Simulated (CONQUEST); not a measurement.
## Energy of TaC along an even scaling of the cell

System: TaC (Fm-3m, 4 atoms in the cell).
Method: Kohn-Sham DFT of a periodic cell, PBE, PseudoDojo NC PBE, no spin polarisation (CONQUEST 1.3).

The 7 runs differ only in the geometry, by an even scaling of the cell at fixed fractional positions. The structure derives from an entry of the Crystallography Open Database.

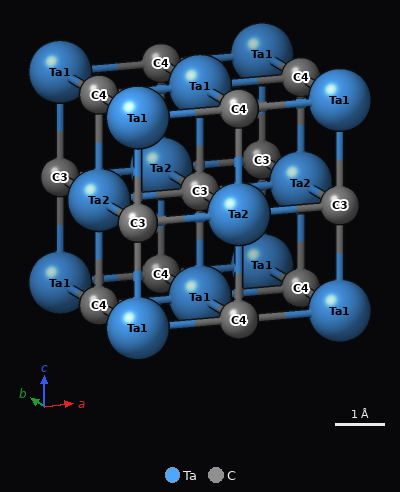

Figure 1. The structure of run 4 (ball-and-stick view of the cell 2 times as large as that of the calculation, set on its symmetry axes, seen slightly off an axis; atoms are numbered from 1 in the order of the input).

**Input of run 4**
```
IO.Title TaC
IO.Coordinates coords.dat
IO.FractionalAtomicCoords T
IO.Iprint 2
IO.Iprint_init 1
General.NumberOfSpecies 2
General.PseudopotentialType hamann
AtomMove.TypeOfRun static
AtomMove.FullStress T
Grid.PointsAlongX 32
Grid.PointsAlongY 32
Grid.PointsAlongZ 48
DM.SolutionMethod diagon
Diag.MPMesh T
Diag.GammaCentred T
Diag.MPMeshX 7
Diag.MPMeshY 7
Diag.MPMeshZ 5
Diag.kT 0.00183747
minE.SCTolerance 1e-6
SC.MaxIters 100
IO.AtomChargeOutput T
%block ChemicalSpeciesLabel
1 180.950 Ta
2 12.010 C
%endblock
```

Command:
```bash
Conquest
```

Lattice vectors (Å) and fractional positions of run 4:
```
   3.143797    0.000000    0.000000
   0.000000    3.143797    0.000000
   0.000000    0.000000    4.446000
Ta  0.000000  0.000000  0.000000
Ta  0.500000  0.500000  0.500000
C   0.000000  0.000000  0.500000
C   0.500000  0.500000  0.000000
```

Run 2 has the same physical settings and fractional positions; its lattice vectors (Å) are:
```
   3.101308    0.000000    0.000000
   0.000000    3.101308    0.000000
   0.000000    0.000000    4.385912
```

**Results, with one run withheld**

```csv
run,volume per atom (Å³),"free energy per atom, from the lowest run given (meV)",pressure (GPa)
1,10.326,94.95,34.40
2,10.546,?,?
3,10.766,24.64,17.28
4,10.985,7.20,8.54
5,11.205,0.00,2.18
6,11.425,1.12,−3.97
7,11.645,10.46,−9.40
```

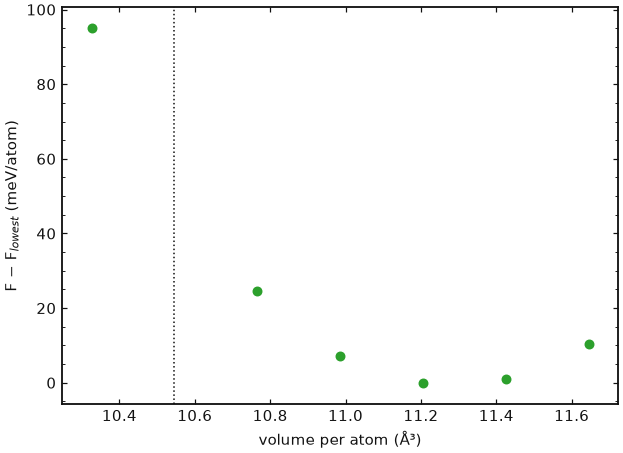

Figure 2. Free energy per atom of the runs given; the dotted line marks run 2.

What should run 2 give?

A cubic polynomial in V^(−2/3) (the Birch–Murnaghan form), fitted to the 6 runs given, misses them by at most 0.16 meV per atom. With x = V^(−2/3) − 0.20164 Å⁻², it reads F = 4.3478 + 3581 x + 6.5184e+05 x² + 2.2597e+06 x³ (meV per atom). At run 2 it gives 53.36 meV per atom, and the run itself gives 54.05. The slope of the fit gives a pressure −dF/dV of 25.41 GPa there, and the run prints 25.35 GPa. The two needn't agree exactly: the fit is approximate, and the printed stress is taken on a finite basis. The fit has its minimum at 11.277 Å³ per atom, where V d²F/dV² gives 316 GPa: the bulk modulus at this level, since symmetry fixes the shape and the positions. So low a polynomial doesn't follow these energies more closely.

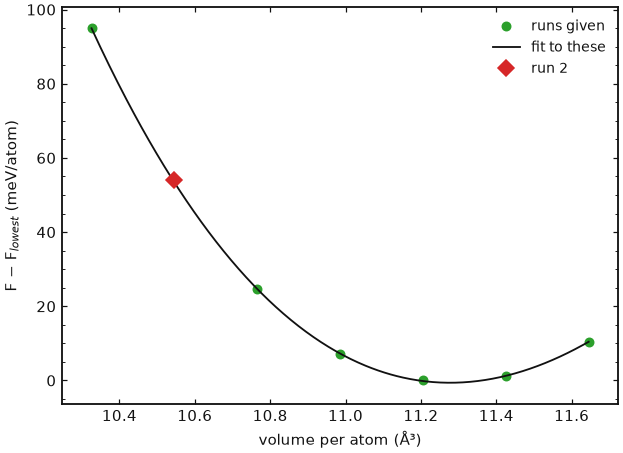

Figure 3. The fit and the withheld run.

**Some lines of the output (run 2)**
```
[...]
          DFT Total Energy                 :      -142.298567979313816 Ha
          Free Energy (E-TS)               :      -142.298943596224888 Ha
          DFT Total Energy                 :      -142.298360921258734 Ha
          Free Energy (E-TS)               :      -142.298776805921278 Ha
          DFT Total Energy                 :      -142.298607233500775 Ha
          Free Energy (E-TS)               :      -142.298768188010001 Ha
          DFT Total Energy                 :      -142.298614496021827 Ha
          Free Energy (E-TS)               :      -142.298768114662550 Ha
          DFT Total Energy                 :      -142.298614643922093 Ha
          Free Energy (E-TS)               :      -142.298768137753029 Ha
          DFT Total Energy                 :      -142.298614669670286 Ha
      | Free Energy as E-TS      =      -142.298768137753029 Ha
      |* DFT total energy        =      -142.298614669670286 Ha
    force: Average pressure:     25.34556243 GPa
```

Notes: Spin–orbit coupling is left out, which matters for Ta. With a small basis of atomic orbitals these values can differ much from converged plane-wave results.

Timing: 7 timed runs behind this (PBE equation of state) took 60 to 63 s of wall time each (median 61 s), on one thread of AMD EPYC 9B45 (Zen 5). The hosts were shared, so the times are rough.
